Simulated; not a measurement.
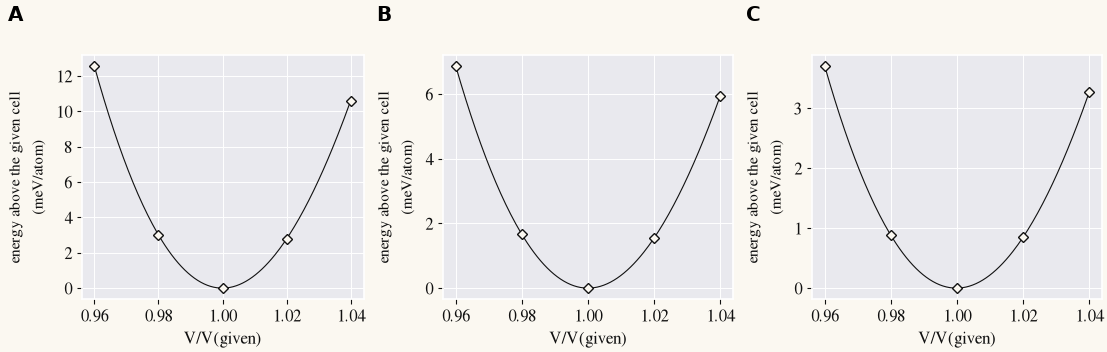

Each panel shows the energy above the given cell against V/V(given) for one of these solids: K₂S, Fm-3m (No. 225), 33.5 Å³/atom; Sr₃SnO, Pm-3m (No. 221), 27.6 Å³/atom; TaP, I4_1/amd (No. 141), 16.4 Å³/atom.

Computed with an electronic-structure code: plane-wave density functional theory, PAW datasets, Gaussian smearing 0.05 eV: equation of state, the given zero-pressure cell scaled in volume with shape and atoms relaxed. Level: rPW86-PBE with rVV10, no spin polarisation. The state reached is without moments.

> Which panel belongs to which solid?

A is TaP (energy above the given cell from 0.00 meV/atom to 12.55 meV/atom); B is Sr₃SnO (energy above the given cell from 0.00 meV/atom to 6.86 meV/atom); C is K₂S (energy above the given cell from 0.00 meV/atom to 3.70 meV/atom).

For Sr₃SnO, limits of the calculation: no spin-orbit coupling, which matters for these elements.

For TaP, limits of the calculation: no spin-orbit coupling, which matters for these elements.

Run times: 15 of the runs behind this (inputs of 3 to 5 atoms) needed 0.97 to 10 s of wall time each (median 3.7 s), on 4 threads of various Arm Neoverse processors. The hosts were shared with other jobs. The program was a development build.
